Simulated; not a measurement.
# SnO2: what the fields show

Input

```
crystal:
  lattice:
    - [4.7598181028, -0.1189954526, 0.0]
    - [-0.1190014404, 4.7600576175, 0.0]
    - [0.0, 0.0, 3.2007107555]
  atoms:
    - { symbol: Sn, position: [0.5, 0.5, 0.5] }
    - { symbol: Sn, position: [0.0, 0.0, 0.0] }
    - { symbol: O, position: [0.3058623572, 0.3059582262, 0.0] }
    - { symbol: O, position: [0.8058623572, 0.1940417738, 0.5] }
    - { symbol: O, position: [0.1941376428, 0.8059582262, 0.5] }
    - { symbol: O, position: [0.6941376428, 0.6940417738, 0.0] }
basis:
  ecutwfc: 500
kpoints:
  mp_grid: { grid: [6, 6, 8] }
hamiltonian:
  xc: r2scan
scf:
  occupations: { method: gaussian, width: 0.05 }
output:
  forces: true
  stress: true
  eigenvalues: true
  write_density: true
  write_potential: true
  elf: true
  volumetric_format: npy
```

Launched as:

```sh
dft run input.yaml --threads 1 --pin off --max-ram 2560MiB --backend cpu --events-out ev --progress --plain --runs-dir out
```

Below, planes, directions and counts refer to the conventional cell (a = 6.56 Å, b = 6.90 Å, c = 3.20 Å, α = 90.00°, β = 90.00°, γ = 90.00°).

Space group Cmmm (the run itself found P2/m); a structure from a database of computed crystals, not necessarily the ambient phase; changed on purpose from its base cell (strain -0.0500 x Voigt [0, 0, 0, 0, 0, 1], atoms carried along).

Method: DFT r2SCAN, scalar-relativistic, plane waves, PAW.

Core electrons are frozen (PAW), and the valence fields are smoothed inside the atomic spheres.

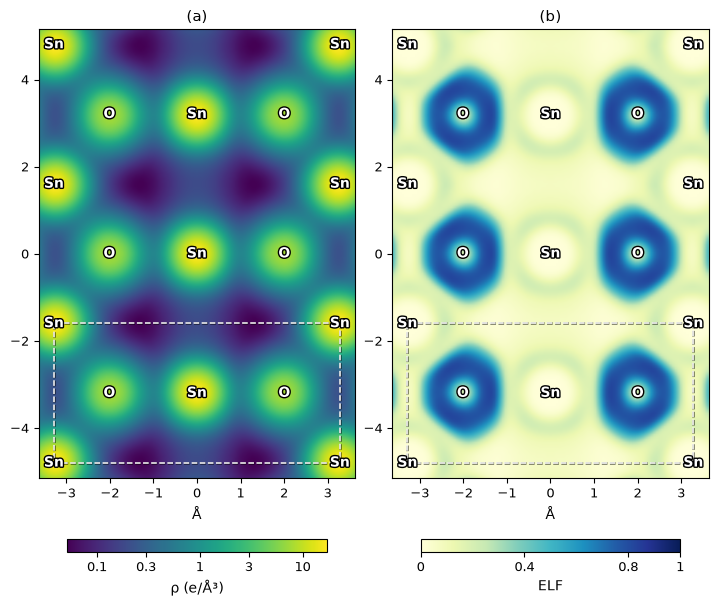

Figure 1. (a) valence electron density; (b) ELF on the (010) plane of the conventional cell.

**Read the bonding off the picture.**

- The plane passes through Sn and O nuclei.
- Sn–O (2.01 Å): ρ at the midpoint is about 0.73 e/Å³; the ELF peaks at about 0.80 in the valence shell of O, 0.6 Å from its nucleus, and is about 0.25 at the midpoint: no localised pair shows between them.
- Between the atoms the lowest density in this plane is 0.05 e/Å³.

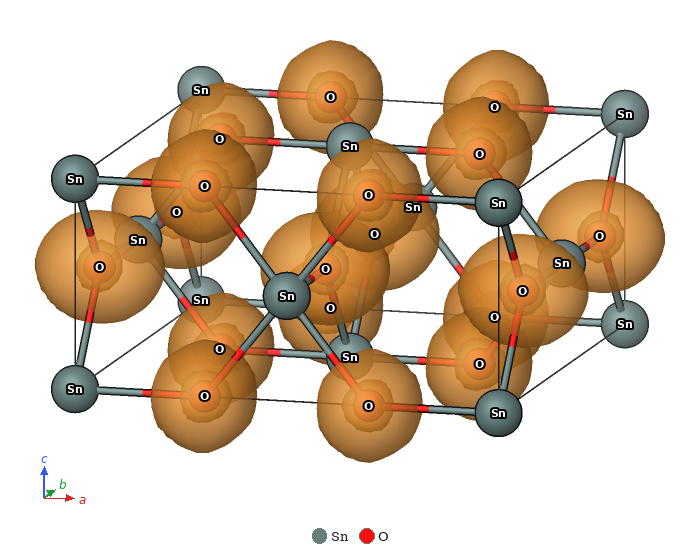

Figure 2. Isosurface of the electron localisation function at 0.7 (orange), seen slightly off an axis. Core shells and regions of very low density are left out. Sticks mark near contacts.

**What do the ELF domains correspond to?**

At this value the surface marks out eight regions wrapped around O (the valence shell of each), counted in one cell of 12 atoms. Regions shared between cells count once.


 Sn–O (2.09 Å): the ELF peaks at about 0.80 in the valence shell of O, 0.6 Å from its nucleus, and is about 0.25 at the midpoint: no shared electron pair shows on this line.

**Does the calculation give a band gap?**

It is gapped, with a Kohn–Sham gap of 1.8 eV on the k-point mesh (the band edges may lie off the mesh, which would make the gap smaller).

Run time: the r2SCAN single point behind this (6 atoms in its input) took 61 s of wall time on one thread of Intel Xeon at 2.5 GHz (Skylake/Cascade Lake), with a peak memory of 0.63 GiB. The host was shared, and the program was a development build.
